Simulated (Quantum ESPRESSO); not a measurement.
**Electronic-structure run, with input and output: TaS$_{2}$ (part 2 of 2)**

Continued. System: TaS$_{2}$ (3 atoms in the cell). Method: Kohn-Sham DFT of a periodic cell, PBE, spin-orbit coupling, PseudoDojo 0.4 FR PBE standard, no spin polarisation (Quantum ESPRESSO 7.5); cutoff 789.13 eV, 9×9×5 k-mesh, fermi-dirac of 0.05 eV. The structure derives from an entry of the Crystallography Open Database.

Geometry of the input (Å; fractional positions):
```
3.3500  0.0000  0.0000
-1.6750  2.9012  0.0000
0.0000  0.0000  5.8600
Ta 0.0000  0.0000  0.0000
S  0.6667  0.3333  0.7500
S  0.3333  0.6667  0.2500
```

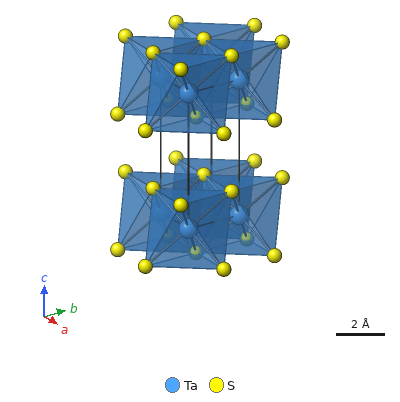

*The input geometry (polyhedral view of the cell of the calculation, seen slightly off an axis; polyhedra are completed across the faces of the cell).*

Output, continued:
```
   -57.9087 -57.9087 -30.8158 -30.8158 -22.1931 -22.1931 -22.1127 -22.1127
    -3.5903  -3.5903  -2.7492  -2.7492   4.8419   4.8419   5.7019   5.7019
     6.6136   6.6136   6.7410   6.7410   8.4201   8.4201   8.6486   8.6486
    10.3375  10.3375  12.1954  12.1954  12.9991  12.9991  14.2014  14.2014
    14.7645  14.7645  17.2589  17.2589  17.7159  17.7159

          k = 0.0000 0.3849 0.0000 (  2869 PWs)   bands (ev):

   -57.9041 -57.9041 -30.8353 -30.8353 -22.2816 -22.2816 -22.1130 -22.1130
    -3.1554  -3.1554  -2.4313  -2.4313   4.6843   4.6843   5.4775   5.4775
     5.8729   5.8729   6.6682   6.6682   8.0343   8.0343   8.3542   8.3542
    10.0243  10.0243  12.5916  12.5916  12.9443  12.9443  15.4618  15.4618
    15.6837  15.6837  17.1036  17.1036  17.5130  17.5130

          k = 0.0000 0.3849 0.1143 (  2862 PWs)   bands (ev):

   -57.9041 -57.9041 -30.8353 -30.8353 -22.2816 -22.2816 -22.1130 -22.1130
    -3.1828  -3.1828  -2.3816  -2.3816   4.4477   4.4477   5.2312   5.2312
     6.2249   6.2249   6.6057   6.6057   8.3961   8.3961   8.6190   8.6190
     9.7743   9.7743  12.6394  12.6394  13.3035  13.3035  15.0121  15.0121
    15.1625  15.1625  16.4682  16.4682  16.8228  16.8228

          k = 0.0000 0.3849 0.2287 (  2861 PWs)   bands (ev):

   -57.9041 -57.9041 -30.8353 -30.8353 -22.2816 -22.2816 -22.1131 -22.1131
    -3.1059  -3.1059  -2.4754  -2.4754   4.4164   4.4164   5.1595   5.1595
     6.5055   6.5055   6.5877   6.5877   8.3713   8.3713   8.5988   8.5988
     9.7287   9.7287  12.6986  12.6986  13.2668  13.2668  14.9091  14.9091
    15.0629  15.0629  16.4122  16.4122  16.5334  16.5334

          k = 0.0000 0.5132 0.0000 (  2866 PWs)   bands (ev):

   -57.9012 -57.9012 -30.8482 -30.8482 -22.3393 -22.3393 -22.1118 -22.1118
    -2.8422  -2.8422  -2.2029  -2.2029   3.7968   3.7968   5.7815   5.7815
     6.2474   6.2474   6.5646   6.5646   7.2454   7.2454   8.3766   8.3766
     9.8752   9.8752  13.0095  13.0095  13.6348  13.6348  15.2596  15.2596
    15.8424  15.8424  16.4172  16.4172  17.8608  17.8608

          k = 0.0000 0.5132 0.1143 (  2868 PWs)   bands (ev):

   -57.9012 -57.9012 -30.8482 -30.8482 -22.3393 -22.3393 -22.1118 -22.1118
    -2.9099  -2.9099  -2.1037  -2.1037   3.7256   3.7256   5.3435   5.3435
     6.4304   6.4304   6.5173   6.5173   7.8277   7.8277   8.5040   8.5040
     9.7242   9.7242  13.0026  13.0026  13.6537  13.6537  15.2042  15.2042
    15.5506  15.5506  16.0936  16.0936  16.9214  16.9214

          k = 0.0000 0.5132 0.2287 (  2858 PWs)   bands (ev):

   -57.9012 -57.9012 -30.8482 -30.8482 -22.3393 -22.3393 -22.1118 -22.1118
    -2.9370  -2.9370  -2.0603  -2.0603   3.6848   3.6848   5.2175   5.2175
     6.4036   6.4036   6.4702   6.4702   8.3039   8.3039   8.6776   8.6776
     9.4662   9.4662  13.0115  13.0115  13.5943  13.5943  15.1731  15.1731
    15.3281  15.3281  15.9953  15.9953  16.5106  16.5106

          k = 0.1111 0.1925 0.0000 (  2861 PWs)   bands (ev):

   -57.9099 -57.9099 -30.8106 -30.8106 -22.1682 -22.1682 -22.1133 -22.1133
    -3.9561  -3.9561  -2.4533  -2.4533   4.3316   4.3316   5.7501   5.7501
     6.5413   6.5413   7.4982   7.4982   8.2567   8.2567   9.3001   9.3001
    10.7743  10.7743  11.5325  11.5325  12.1742  12.1742  14.4752  14.4752
    14.8042  14.8042  17.9724  17.9724  18.0296  18.0296

          k = 0.1111 0.1925 0.1143 (  2879 PWs)   bands (ev):

   -57.9099 -57.9099 -30.8106 -30.8106 -22.1682 -22.1682 -22.1134 -22.1134
    -3.8823  -3.8823  -2.5735  -2.5735   4.5496   4.5496   5.7280   5.7280
     6.5233   6.5233   7.4780   7.4780   8.2336   8.2336   8.9447   8.9447
    10.9259  10.9259  11.4745  11.4745  12.4427  12.4427  14.4498  14.4498
    14.7424  14.7424  17.9094  17.9094  18.2161  18.2161

          k = 0.1111 0.1925 0.2287 (  2873 PWs)   bands (ev):

   -57.9099 -57.9099 -30.8106 -30.8106 -22.1683 -22.1683 -22.1134 -22.1134
    -3.7285  -3.7285  -2.7993  -2.7993   5.0377   5.0377   5.5632   5.5632
     6.5015   6.5015   7.5110   7.5110   8.1108   8.1108   8.4604   8.4604
    11.0863  11.0863  11.4451  11.4451  12.8763  12.8763  14.3625  14.3625
    14.6107  14.6107  17.9785  17.9785  18.3199  18.3199

          k = 0.1111 0.3208 0.0000 (  2871 PWs)   bands (ev):

   -57.9056 -57.9056 -30.8289 -30.8289 -22.2461 -22.2461 -22.1201 -22.1201
    -3.3542  -3.3542  -2.4671  -2.4671   5.0027   5.0027   5.5008   5.5008
     5.8182   5.8182   6.7747   6.7747   7.6710   7.6710   8.6506   8.6506
    10.6548  10.6548  11.9725  11.9725  12.9666  12.9666  14.4418  14.4418
    15.9335  15.9335  17.9385  17.9385  18.5341  18.5342

          k = 0.1111 0.3208 0.1143 (  2866 PWs)   bands (ev):

   -57.9056 -57.9056 -30.8289 -30.8289 -22.2461 -22.2461 -22.1201 -22.1201
    -3.3213  -3.3213  -2.5035  -2.5035   4.7618   4.7618   5.6148   5.6148
     5.9510   5.9510   6.7275   6.7275   7.7734   7.7734   8.7932   8.7932
    10.4734  10.4734  12.1118  12.1118  13.1918  13.1918  14.2456  14.2456
    15.4045  15.4045  17.3676  17.3676  18.0331  18.0331

          k = 0.1111 0.3208 0.2287 (  2865 PWs)   bands (ev):

   -57.9056 -57.9056 -30.8289 -30.8289 -22.2461 -22.2461 -22.1202 -22.1202
    -3.1911  -3.1911  -2.6635  -2.6635   4.7630   4.7630   5.4616   5.4616
     6.3091   6.3091   6.7811   6.7811   7.7568   7.7568   8.5341   8.5341
    10.5947  10.5947  11.9941  11.9941  13.3435  13.3435  14.2851  14.2851
    14.9649  14.9649  17.3824  17.3824  17.8886  17.8886

          k = 0.1111 0.4491 0.0000 (  2869 PWs)   bands (ev):

   -57.9019 -57.9019 -30.8451 -30.8451 -22.3166 -22.3166 -22.1222 -22.1222
    -2.8361  -2.8361  -2.3562  -2.3562   4.3317   4.3317   5.4982   5.4982
     6.1410   6.1410   6.5160   6.5160   7.4793   7.4793   7.8011   7.8011
    10.6218  10.6218  12.5414  12.5414  13.4953  13.4953  14.8068  14.8068
    15.9980  15.9980  17.5059  17.5059  17.6202  17.6202

          k = 0.1111 0.4491 0.1143 (  2860 PWs)   bands (ev):

   -57.9019 -57.9019 -30.8451 -30.8451 -22.3166 -22.3166 -22.1223 -22.1223
    -2.9022  -2.9022  -2.2648  -2.2648   4.2247   4.2247   5.1457   5.1457
     6.3694   6.3694   6.5735   6.5735   7.6128   7.6128   8.1718   8.1718
    10.3602  10.3602  12.6794  12.6794  13.5272  13.5272  14.5950  14.5950
    15.6372  15.6372  16.9580  16.9580  17.2900  17.2900

          k = 0.1111 0.4491 0.2287 (  2862 PWs)   bands (ev):

   -57.9019 -57.9019 -30.8451 -30.8451 -22.3166 -22.3166 -22.1223 -22.1223
    -2.8902  -2.8902  -2.2753  -2.2753   4.1773   4.1773   5.0523   5.0523
     6.3957   6.3957   6.7091   6.7091   7.6948   7.6948   8.2899   8.2899
    10.2227  10.2227  12.5683  12.5683  13.4405  13.4405  14.6266  14.6266
    15.7376  15.7376  16.6306  16.6306  17.0161  17.0161

          k = 0.1111 0.5774 0.0000 (  2856 PWs)   bands (ev):

   -57.9004 -57.9004 -30.8515 -30.8515 -22.3443 -22.3443 -22.1228 -22.1228
    -2.7324  -2.7324  -2.1617  -2.1617   3.8225   3.8225   5.6552   5.6552
     6.2454   6.2454   6.6429   6.6429   7.3041   7.3041   7.5320   7.5320
    10.6074  10.6074  12.9576  12.9576  13.5009  13.5009  15.1577  15.1577
    15.3565  15.3565  17.1181  17.1181  17.8194  17.8194

          k = 0.1111 0.5774 0.1143 (  2865 PWs)   bands (ev):

   -57.9004 -57.9004 -30.8515 -30.8515 -22.3443 -22.3443 -22.1228 -22.1228
    -2.7667  -2.7667  -2.1160  -2.1160   3.8085   3.8085   5.4641   5.4641
     6.3018   6.3018   6.5908   6.5908   7.4913   7.4913   7.7121   7.7121
    10.4704  10.4704  12.9390  12.9390  13.4911  13.4911  15.0173  15.0173
    15.4176  15.4176  16.9788  16.9788  17.7373  17.7373

          k = 0.1111 0.5774 0.2287 (  2865 PWs)   bands (ev):

   -57.9004 -57.9004 -30.8515 -30.8515 -22.3443 -22.3443 -22.1229 -22.1229
    -2.8142  -2.8142  -2.0497  -2.0497   3.7723   3.7723   5.3078   5.3078
     6.2984   6.2984   6.4744   6.4744   7.7081   7.7081   8.1468   8.1468
    10.1682  10.1682  12.9300  12.9300  13.4729  13.4729  14.8031  14.8031
    15.6528  15.6528  16.5630  16.5630  17.4759  17.4759

          k = 0.2222 0.3849 0.0000 (  2876 PWs)   bands (ev):

   -57.9022 -57.9022 -30.8438 -30.8438 -22.3008 -22.3008 -22.1336 -22.1336
    -2.7927  -2.7927  -2.4589  -2.4589   4.9277   4.9277   5.3598   5.3598
     5.8258   5.8258   6.5447   6.5447   6.8478   6.8478   8.1328   8.1328
    11.1928  11.1928  12.1550  12.1550  13.4724  13.4724  14.2191  14.2191
    16.5812  16.5812  17.0933  17.0933  18.7530  18.7530

          k = 0.2222 0.3849 0.1143 (  2865 PWs)   bands (ev):

   -57.9021 -57.9021 -30.8438 -30.8438 -22.3008 -22.3008 -22.1336 -22.1336
    -2.7660  -2.7660  -2.4855  -2.4855   4.8776   4.8776   5.1118   5.1118
     6.1804   6.1804   6.5786   6.5786   6.8826   6.8826   8.1098   8.1098
    11.1797  11.1797  11.9832  11.9832  13.4470  13.4470  14.2978  14.2978
    16.2056  16.2056  17.7914  17.7914  17.9684  17.9684

          k = 0.2222 0.3849 0.2287 (  2864 PWs)   bands (ev):

   -57.9021 -57.9021 -30.8438 -30.8438 -22.3008 -22.3008 -22.1337 -22.1337
    -2.7059  -2.7059  -2.5455  -2.5455   4.8015   4.8015   4.9030   4.9030
     6.5666   6.5666   6.6717   6.6717   6.9149   6.9149   8.0509   8.0509
    11.2525  11.2525  11.6184  11.6184  13.3921  13.3921  14.4262  14.4262
    15.9039  15.9039  17.6846  17.6846  18.5860  18.5861

          k = 0.2222 0.5132 0.0000 (  2865 PWs)   bands (ev):

   -57.8999 -57.8999 -30.8535 -30.8535 -22.3352 -22.3352 -22.1435 -22.1435
    -2.5323  -2.5323  -2.2795  -2.2795   4.3766   4.3766   5.2776   5.2776
     6.0184   6.0184   6.5732   6.5732   6.7608   6.7608   7.6176   7.6176
    11.4731  11.4731  12.6014  12.6014  13.2173  13.2173  14.5461  14.5461
    15.6374  15.6374  16.8089  16.8089  18.6234  18.6234

          k = 0.2222 0.5132 0.1143 (  2862 PWs)   bands (ev):

   -57.8999 -57.8999 -30.8535 -30.8535 -22.3352 -22.3352 -22.1435 -22.1435
    -2.5806  -2.5806  -2.2250  -2.2250   4.3655   4.3655   5.1448   5.1448
     6.0583   6.0583   6.6553   6.6553   6.8488   6.8488   7.6708   7.6708
    11.2333  11.2333  12.5838  12.5838  13.1991  13.1991  14.5448  14.5448
    15.7069  15.7069  17.4270  17.4270  18.3294  18.3296

          k = 0.2222 0.5132 0.2287 (  2869 PWs)   bands (ev):

   -57.8999 -57.8999 -30.8535 -30.8535 -22.3351 -22.3351 -22.1435 -22.1435
    -2.6030  -2.6030  -2.2013  -2.2013   4.3660   4.3660   5.0658   5.0658
     6.1030   6.1030   6.6751   6.6751   6.9667   6.9667   7.7118   7.7118
    11.0301  11.0301  12.3092  12.3092  13.1640  13.1640  14.6985  14.6985
    16.1799  16.1799  17.6899  17.6899  18.0150  18.0150

          k = 0.3333 0.5774 0.0000 (  2832 PWs)   bands (ev):

   -57.8991 -57.8991 -30.8569 -30.8569 -22.3396 -22.3396 -22.1550 -22.1550
    -2.3871  -2.3871  -2.2667  -2.2667   4.8485   4.8485   5.0503   5.0503
     5.2161   5.2161   6.7729   6.7729   6.8699   6.8699   7.4808   7.4808
    11.8184  11.8184  12.6580  12.6580  12.9517  12.9517  14.8261  14.8261
    14.9449  14.9449  16.4456  16.4456  19.9702  19.9703

          k = 0.3333 0.5774 0.1143 (  2844 PWs)   bands (ev):

   -57.8991 -57.8991 -30.8569 -30.8569 -22.3396 -22.3396 -22.1550 -22.1550
    -2.3885  -2.3885  -2.2696  -2.2696   4.9368   4.9368   5.0137   5.0137
     5.1988   5.1988   6.8714   6.8714   6.9466   6.9466   7.2944   7.2944
    11.8453  11.8453  12.4084  12.4084  12.6884  12.6884  15.1584  15.1584
    15.2480  15.2480  16.8397  16.8397  19.5093  19.5096

          k = 0.3333 0.5774 0.2287 (  2859 PWs)   bands (ev):

   -57.8991 -57.8991 -30.8569 -30.8569 -22.3395 -22.3395 -22.1550 -22.1550
    -2.3907  -2.3907  -2.2742  -2.2742   4.9364   4.9364   5.1384   5.1384
     5.1731   5.1731   6.9104   6.9104   7.0736   7.0736   7.0881   7.0881
    11.8735  11.8735  12.0675  12.0675  12.3541  12.3541  15.6605  15.6605
    15.7076  15.7076  17.7990  17.7990  18.8281  18.8282

          k = 0.0000 0.1283-0.1143 (  2888 PWs)   bands (ev):

   -57.9126 -57.9126 -30.7987 -30.7987 -22.1342 -22.1342 -22.0909 -22.0909
    -4.2349  -4.2349  -2.5854  -2.5854   4.2206   4.2206   6.0242   6.0242
     6.5099   6.5099   8.5408   8.5408   8.7682   8.7682   9.1100   9.1100
    10.7921  10.7921  11.3578  11.3578  11.8011  11.8011  14.3302  14.3302
    15.0182  15.0182  16.7787  16.7787  17.3936  17.3936

          k = 0.0000 0.1283-0.2287 (  2867 PWs)   bands (ev):

   -57.9126 -57.9126 -30.7987 -30.7987 -22.1343 -22.1343 -22.0909 -22.0909
    -4.0796  -4.0796  -2.8449  -2.8449   4.9215   4.9215   5.8103   5.8103
     6.5147   6.5147   7.8715   7.8715   8.5326   8.5326   9.0801   9.0801
    10.7975  10.7975  11.3619  11.3619  12.2975  12.2975  14.4407  14.4407
    15.1195  15.1195  16.8763  16.8763  18.0107  18.0107

          k = 0.0000 0.2566-0.1143 (  2875 PWs)   bands (ev):

   -57.9087 -57.9087 -30.8158 -30.8158 -22.1930 -22.1930 -22.1126 -22.1126
    -3.7064  -3.7064  -2.5953  -2.5953   4.8191   4.8191   5.5085   5.5085
     6.6884   6.6884   6.8762   6.8762   8.4318   8.4318   8.5953   8.5953
    10.4546  10.4546  12.0201  12.0201  12.2310  12.2310  14.7078  14.7078
    15.1881  15.1881  17.9785  17.9785  18.4043  18.4043

          k = 0.0000 0.2566-0.2287 (  2857 PWs)   bands (ev):

   -57.9087 -57.9087 -30.8158 -30.8158 -22.1931 -22.1931 -22.1127 -22.1127
    -3.5582  -3.5582  -2.7959  -2.7959   5.0892   5.0892   5.4901   5.4901
     6.6656   6.6656   6.8648   6.8648   8.2065   8.2065   8.5133   8.5133
    10.4199  10.4199  12.1611  12.1611  12.6177  12.6177  14.4106  14.4106
    15.0649  15.0649  17.7306  17.7306  18.2296  18.2296

          k = 0.0000 0.3849-0.1143 (  2862 PWs)   bands (ev):

   -57.9041 -57.9041 -30.8353 -30.8353 -22.2816 -22.2816 -22.1130 -22.1130
    -3.0392  -3.0392  -2.5775  -2.5775   4.7746   4.7746   5.5012   5.5012
     6.0562   6.0562   6.6709   6.6709   7.6670   7.6670   8.3224   8.3224
    10.0900  10.0900  12.5567  12.5567  12.8011  12.8011  15.4907  15.4907
    16.0707  16.0707  16.9994  16.9994  17.9074  17.9074

          k = 0.0000 0.3849-0.2287 (  2861 PWs)   bands (ev):

   -57.9041 -57.9041 -30.8353 -30.8353 -22.2816 -22.2816 -22.1131 -22.1131
    -2.9902  -2.9902  -2.6232  -2.6232   4.5954   4.5954   5.2733   5.2733
     6.5139   6.5139   6.6200   6.6200   7.8317   7.8317   8.4416   8.4416
     9.9476   9.9476  12.6519  12.6519  12.9281  12.9281  15.1611  15.1611
    15.6261  15.6261  16.6573  16.6573  17.1746  17.1746

          k = 0.0000 0.5132-0.1143 (  2868 PWs)   bands (ev):

   -57.9012 -57.9012 -30.8482 -30.8482 -22.3393 -22.3393 -22.1118 -22.1118
    -2.8306  -2.8306  -2.2180  -2.2180   3.8147   3.8147   5.7296   5.7296
     6.2889   6.2889   6.5329   6.5329   7.2741   7.2741   8.4396   8.4396
     9.8504   9.8504  13.0199  13.0199  13.5387  13.5387  15.2901  15.2901
    15.6451  15.6451  16.7357  16.7357  17.7201  17.7201

          k = 0.0000 0.5132-0.2287 (  2858 PWs)   bands (ev):

   -57.9012 -57.9012 -30.8482 -30.8482 -22.3393 -22.3393 -22.1118 -22.1118
    -2.8955  -2.8955  -2.1237  -2.1237   3.7413   3.7413   5.3846   5.3846
     6.3451   6.3451   6.4630   6.4630   7.9631   7.9631   8.6069   8.6069
     9.6278   9.6278  13.0226  13.0226  13.5259  13.5259  15.2477  15.2477
    15.3382  15.3382  16.3023  16.3023  17.1484  17.1484

          k =-0.1111 0.3208-0.1143 (  2866 PWs)   bands (ev):

   -57.9056 -57.9056 -30.8289 -30.8289 -22.2461 -22.2461 -22.1201 -22.1201
    -3.2666  -3.2666  -2.5823  -2.5823   5.1204   5.1204   5.4204   5.4204
     5.9396   5.9396   6.8746   6.8746   7.6001   7.6001   8.3742   8.3742
    10.8736  10.8736  11.6909  11.6909  13.0353  13.0353  14.5729  14.5729
    15.7428  15.7428  18.2391  18.2391  18.5196  18.5196

          k =-0.1111 0.3208-0.2287 (  2865 PWs)   bands (ev):

   -57.9056 -57.9056 -30.8289 -30.8289 -22.2461 -22.2461 -22.1202 -22.1202
    -3.1328  -3.1328  -2.7363  -2.7363   4.9100   4.9100   5.4541   5.4541
     6.2598   6.2598   6.8926   6.8926   7.6461   7.6461   8.2765   8.2765
    10.8191  10.8191  11.7518  11.7518  13.2113  13.2113  14.4712  14.4712
    15.1782  15.1782  17.9349  17.9349  18.1583  18.1583

          k =-0.1111 0.4491-0.1143 (  2860 PWs)   bands (ev):

   -57.9019 -57.9019 -30.8451 -30.8451 -22.3166 -22.3166 -22.1223 -22.1223
    -2.7569  -2.7569  -2.4493  -2.4493   4.3551   4.3551   5.5228   5.5228
     6.2700   6.2700   6.5027   6.5027   7.4074   7.4074   7.7015   7.7015
    10.6863  10.6863  12.3390  12.3390  13.4433  13.4433  14.8797  14.8797
    16.5044  16.5044  17.0061  17.0061  17.7297  17.7297

          k =-0.1111 0.4491-0.2287 (  2862 PWs)   bands (ev):

   -57.9019 -57.9019 -30.8451 -30.8451 -22.3166 -22.3166 -22.1223 -22.1223
    -2.8095  -2.8095  -2.3804  -2.3804   4.2569   4.2569   5.2145   5.2145
     6.4065   6.4065   6.6755   6.6755   7.5964   7.5964   7.9147   7.9147
    10.4661  10.4661  12.3622  12.3622  13.4243  13.4243  14.7175  14.7175
    16.2349  16.2349  16.8926  16.8926  17.1924  17.1924

          k =-0.2222 0.5132-0.1143 (  2862 PWs)   bands (ev):

   -57.8999 -57.8999 -30.8535 -30.8535 -22.3352 -22.3352 -22.1435 -22.1435
    -2.5297  -2.5297  -2.2846  -2.2846   4.3870   4.3870   5.2520   5.2520
     6.0177   6.0177   6.6379   6.6379   6.8251   6.8251   7.5559   7.5559
    11.4492  11.4492  12.3010  12.3010  13.2233  13.2233  14.6137  14.6137
    16.1015  16.1015  16.9067  16.9067  18.3457  18.3457

          k =-0.2222 0.5132-0.2287 (  2869 PWs)   bands (ev):

   -57.8999 -57.8999 -30.8535 -30.8535 -22.3351 -22.3351 -22.1435 -22.1435
    -2.5782  -2.5782  -2.2314  -2.2314   4.3745   4.3745   5.1316   5.1316
     6.0995   6.0995   6.6000   6.6000   7.0111   7.0111   7.6253   7.6253
    11.1560  11.1560  12.1662  12.1662  13.1821  13.1821  14.6941  14.6941
    16.6351  16.6351  17.1068  17.1068  18.0210  18.0210

     the Fermi energy is    10.6548 ev

!    total energy              =    -174.83063961 Ry
     estimated scf accuracy    <          3.8E-11 Ry
     smearing contrib. (-TS)   =      -0.00110632 Ry
     internal energy E=F+TS    =    -174.82953329 Ry

     The total energy is F=E-TS. E is the sum of the following terms:
     one-electron contribution =     -62.03916240 Ry
     hartree contribution      =      40.43633343 Ry
     xc contribution           =     -42.52231811 Ry
     ewald contribution        =    -110.70438622 Ry

     convergence has been achieved in  10 iterations

     Forces acting on atoms (cartesian axes, Ry/au):

     atom    1 type  1   force =     0.00000000   -0.00000000    0.00000000
     atom    2 type  2   force =    -0.00000000   -0.00000000   -0.04752659
     atom    3 type  2   force =    -0.00000000   -0.00000000    0.04752659

     Total force =     0.067213     Total SCF correction =     0.000013

     Computing stress (Cartesian axis) and pressure

          total   stress  (Ry/bohr**3)                   (kbar)     P=       90.95
   0.00050982   0.00000000   0.00000000           75.00        0.00        0.00
   0.00000000   0.00050982   0.00000000            0.00       75.00        0.00
   0.00000000   0.00000000   0.00083520            0.00        0.00      122.86

=------------------------------------------------------------------------------=
   JOB DONE.
=------------------------------------------------------------------------------=
```

Results in brief:

| quantity | value |
| --- | --- |
| outcome | converged |
| space group (tolerance 0.01 Å) | P-3m1 (164) |
| electrons treated | 25 |
| free energy | −2378.6920 eV |
| Fermi energy of the self-consistent step | 10.655 eV |
| gap on the k-point mesh | none (metallic) |
| pressure | 9.10 GPa |
| largest force (length of the vector) | 1.222 eV/Å |
| hardware | 1 thread of AMD EPYC (Zen 3), 24 GiB of memory available, shared host |
| wall time | 5.3 min |
| peak memory | 0.26 GiB |

Notes:

The cell holds an odd number of electrons but the run has no spin polarisation. The cell is under a pressure of 9.1 GPa at this level, so it is not at its volume of zero pressure.
